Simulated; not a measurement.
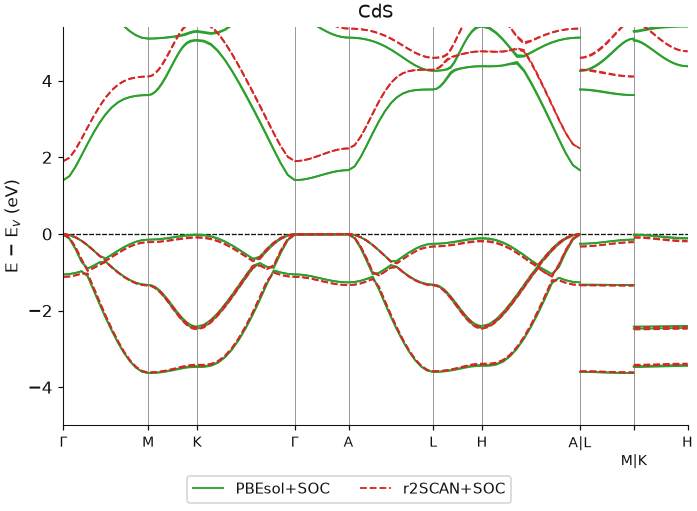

Band structures of CdS, space group P3m1 (No. 156), 2 atoms in the cell (a = 4.261 Å, c = 5.804 Å (hexagonal axes)), by two methods on the same cell. Each is counted from its own valence-band top.

> What changes from one method to the other?

PBEsol+SOC gives a gap of 1.40 eV along the path and r2SCAN+SOC gives a gap of 1.90 eV along the path. Over the top 3 filled bands the two differ by 0.04 eV on average.

Settings. PBEsol+SOC: built-in PAW, spin-orbit coupling, no magnetisation, 5×5×4 k mesh, 420 eV cutoff, Fermi-Dirac smearing of 0.05 eV. r2SCAN+SOC: built-in PAW, spin-orbit coupling, no magnetisation, 5×5×4 k mesh, 500 eV cutoff, Fermi-Dirac smearing of 0.05 eV.

Bands are joined in order of energy. The PAW data sets were made with another functional. LDA, GGA and most meta-GGA functionals understate gaps. The usual form of CdS is wurtzite or zincblende.

Wall times with 2 atoms in the input: PBEsol band structure with spin-orbit coupling, 37 s on 2 threads of Arm Neoverse V1; r2SCAN band structure with spin-orbit coupling, 76 s on 2 threads of Arm Neoverse V2. This isn't a like-for-like benchmark. The hosts were shared with other jobs. The program was a development build.
